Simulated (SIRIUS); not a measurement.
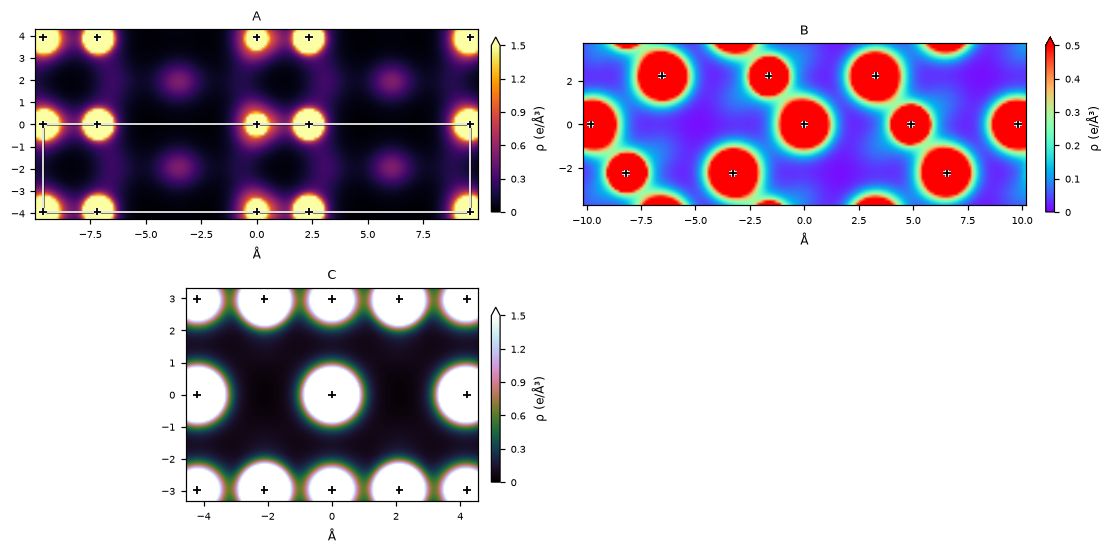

The electron density of 3 systems, each on a plane through atoms (crosses mark nuclei in the plane).

Level of theory: Kohn-Sham DFT of a periodic cell, PBEsol, all-electron FP-LAPW (SIRIUS 7.12.0).

System 1: Ga2AsP, the (11̄0) plane of the conventional cell. Space group R3m; a structure from a database of computed crystals, not necessarily the ambient phase.

```
As Ga P
1.0
     3.93022    0.00000    0.00000
    -1.96511    3.40367    0.00000
     0.00000    0.00000   19.25179
As Ga P
3 6 3
Direct
  0.66667 0.33333 0.20840
  0.33333 0.66667 0.54173
  0.00000 0.00000 0.87507
  0.33333 0.66667 0.16418
  0.00000 0.00000 0.49751
  0.66667 0.33333 0.83084
  0.00000 0.00000 0.00244
  0.66667 0.33333 0.33578
  0.33333 0.66667 0.66911
  0.33333 0.66667 0.04165
  0.00000 0.00000 0.37498
  0.66667 0.33333 0.70831
```

System 2: NiI2, the (110) plane of the conventional cell. Space group R-3m; not relaxed (largest force 1.0 eV/Å); spin-polarised.

System 3: ZrPbO3, the (011) plane of the conventional cell. Space group Pm-3m; a structure from a database of computed crystals, not necessarily the ambient phase.

```
Pb Zr O
1.0
     4.20893    0.00000    0.00000
     0.00000    4.20893    0.00000
     0.00000    0.00000    4.20893
Pb Zr O
1 1 3
Direct
  0.50000 0.50000 0.50000
  0.00000 0.00000 0.00000
  0.00000 0.50000 0.00000
  0.00000 0.00000 0.50000
  0.50000 0.00000 0.00000
```

Q: Which map belongs to which system?

A: Panel A is system 1, Ga2AsP: the plane holds As, Ga and P. Ga–P (2.36 Å): the density is about 0.54 e/Å³ at the midpoint. Panel B is system 2, NiI2: the plane holds I and Ni. Ni–I (2.78 Å): ρ at the midpoint is about 0.33 e/Å³, with its minimum of 0.28 e/Å³ about 1.2 Å from Ni. Panel C is system 3, ZrPbO3: the plane holds Pb, Zr and O. Zr–O (2.10 Å): ρ at the midpoint is about 0.66 e/Å³.

Run times: 3 timed runs behind this (PBEsol band structure; inputs of 3 to 5 atoms) took 7.8 to 12 min of wall time each, on one thread of Arm Neoverse V2. The hosts were shared with other jobs.
